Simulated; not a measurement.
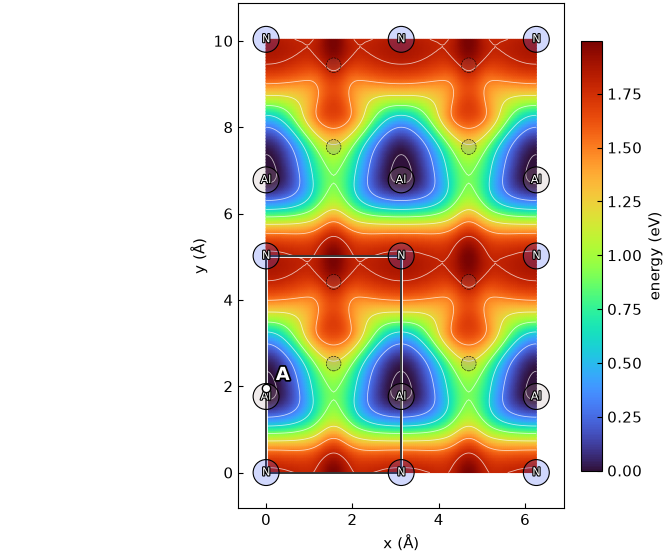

F on an AlN(100) slab cut from the P6_3mc phase, its upper half relaxed before the scan (8 atoms of substrate and one adsorbate in a 1 × 1 cell). F is moved over the surface cell; relaxed at each place: the height of the adsorbate's atoms; substrate rigid; the origin of the map has the adsorbate above N8. Places are given modulo a cell vector. The map is drawn in real space over the plane of the surface. Grid: 6 × 6 points; 24 points were computed and 12 follow by symmetry. Energies are in eV, from the lowest grid point. With one adsorbate in each 1 × 1 cell, its nearest image is 3.1 Å away, so neighbouring adsorbates interact. These are results of DFT PBE, scalar-relativistic, plane waves, PAW, not measurements. Settings: cutoff 420 eV, k-mesh 9×6×1, gaussian smearing 0.05 eV, spin-polarised.

Drawn: a smooth colour map with a few white contour lines, labelled circles for the atoms of the top layer and small ones for the second layer, the outline of one cell of the 2 × 2 shown, the point A. Between grid points the surface is interpolated.

Q: Find the lowest pass out of the well at A.

A: The easiest path leads from the well at about (0.00, 0.39) of the cell vectors to its copy one period on. Its highest point lies about 0.93 eV above the bottom of the first well on the interpolated surface, at the trough between two rows of top atoms, (3/6, 2/6) of the cell vectors. This is the barrier on the constrained surface; relaxing the other coordinates would change it. Long-range motion along the hardest cell direction needs about 1.8 eV, so the motion is anisotropic.

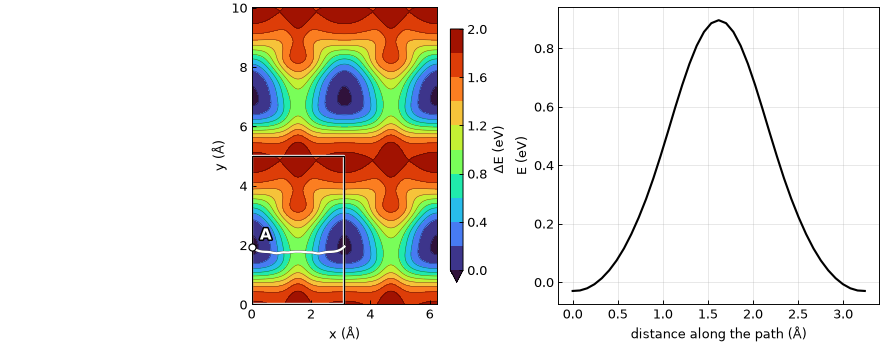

In the figure: filled contours, a line along the lowest path, the outline of one cell of the 2 × 2 shown, the energy along the path at the right. Between grid points the surface is interpolated.

PAW datasets: the set soft_1.

Timing: the run behind this (9 atoms in its input) needed 42 min (wall time) on 2 threads of Arm Neoverse V2. Launch command: `dft run input.yaml --threads 2 --pin off --max-ram 6144MiB --backend cpu --events-out ev --progress --plain --runs-dir out`. The host was shared, so the time is rough. The program was a development build.
